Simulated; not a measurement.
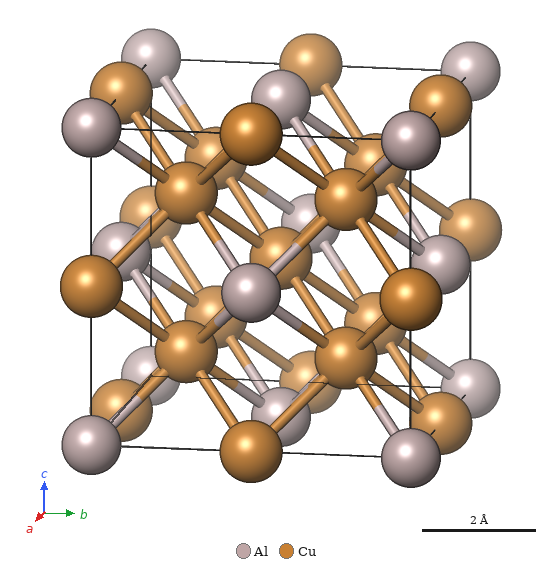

Shown here is a ball-and-stick view of the crystal, taken slightly off an axis. The parallelepiped is the conventional unit cell. Cell: a = 5.78 Å, b = 5.78 Å, c = 5.78 Å, α = 90.00°, β = 90.00°, γ = 90.00°.

Provenance: a structure listed in the Materials Project. Earlier steps of the study may have refined or changed the cell and positions. It went into a calculation with the program.

> Give a description of the structure.

The formula is AlCu₃. Space group: Fm-3m (No. 225). Lattice: face-centred cubic. Among the common structure types it is D0₃ (BiF₃ or Fe₃Al type). One cell contains 4 Al, 12 Cu, 16 atoms in all. Around each Al lie eight Cu in a cubic arrangement at about 2.5 Å. Cu takes two kinds of site: 4b with eight Cu in a cubic arrangement at about 2.5 Å; 8c with four Al and four Cu in a cubic arrangement (about 2.5 Å to Al, 2.5 Å to Cu). Some metal-metal contacts may not be counted. The bonds build a three-dimensional framework.

Setup: unnamed code, DFT r2SCAN, scalar-relativistic, plane waves, PAW; a kinetic-energy cutoff of 500 eV, k-points about 0.16 Å⁻¹ apart, Gaussian smearing of 0.1 eV, no spin polarisation.

> What is the electronic character?

No gap: in this calculation bands cross the Fermi level.

> Give the Bader charge of each element.

Al +1.63 e; Cu -0.74 to -0.15 e.

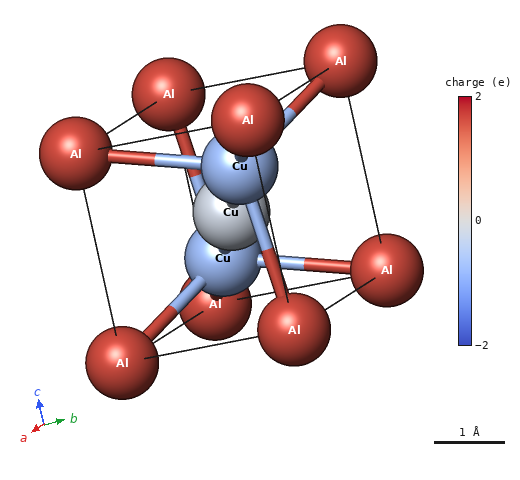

The atoms coloured by those charges. The run's cell of 4 atoms is drawn, so axes and origin can differ from the first picture.

> Is the structure relaxed at this level of theory?

Yes. All forces vanish to within 0.01 eV/Å. The pressure is 0.0 GPa, close to zero.

A run of the r2SCAN single point behind this (4 atoms in its input) took 98 s of wall time on one thread of Intel Xeon Platinum 8259CL (Skylake/Cascade Lake), with a peak memory of 0.65 GiB. Launch command: `dft run input.yaml --threads 1 --pin off --max-ram 2560MiB --backend cpu --events-out ev --progress --plain --runs-dir out`. The host was shared, so the time is rough. The program was a development build.
